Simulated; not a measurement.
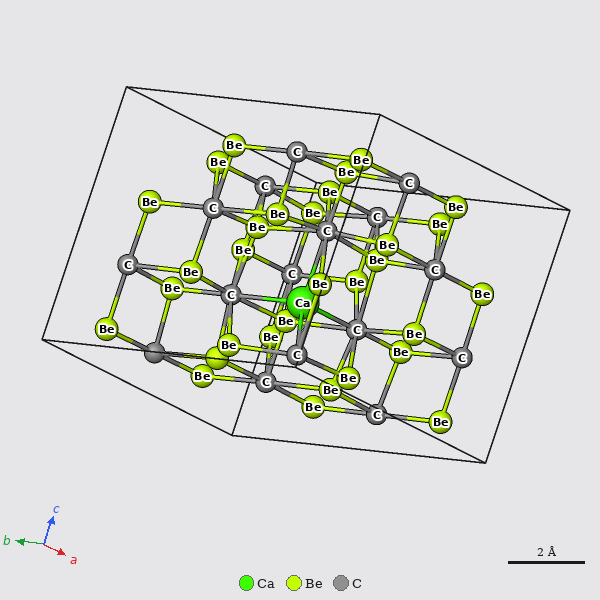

Shown here is a ball-and-stick view of the crystal, taken from a general direction. The box is the supercell; atoms on or close to its faces, edges and corners are drawn wherever they repeat. The host is Be₂C, in a cell of 48 sites, and the cell carries a charge of +1.

What imperfection does the supercell contain?

Answer. Calcium on a beryllium site (a substitutional impurity). It is bonded to four C in a tetrahedral arrangement at about 2.1 Å. Some metal-metal contacts may not be counted.

Setup: DFT PBE, scalar-relativistic, plane waves, PAW; a cutoff energy of 420 eV, the zone sampled with 2×2×2 points, Gaussian smearing of 0.01 eV, collinear spins.

Does the calculation give a net moment?

Answer. Yes, a net moment of 1.0 μB per cell in this solution.

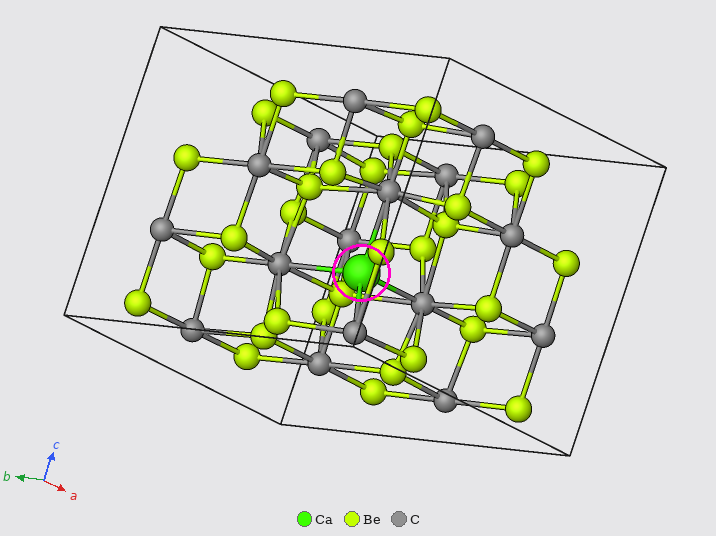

The same cell with a ring at the defect's site.

The atoms were relaxed in the host's cell with the program, DFT PBE, scalar-relativistic, plane waves, PAW.

Cost: the PBE relaxation behind this (48 atoms in its input) needed 34 s of wall time on 4 threads of Arm Neoverse V1, with a peak memory of 1 GiB. Launch command: `dft run input.yaml --threads 4 --pin off --max-ram 6144MiB --backend cpu --events-out ev --progress --plain --runs-dir out`. The machine was shared, and the program was a development build.
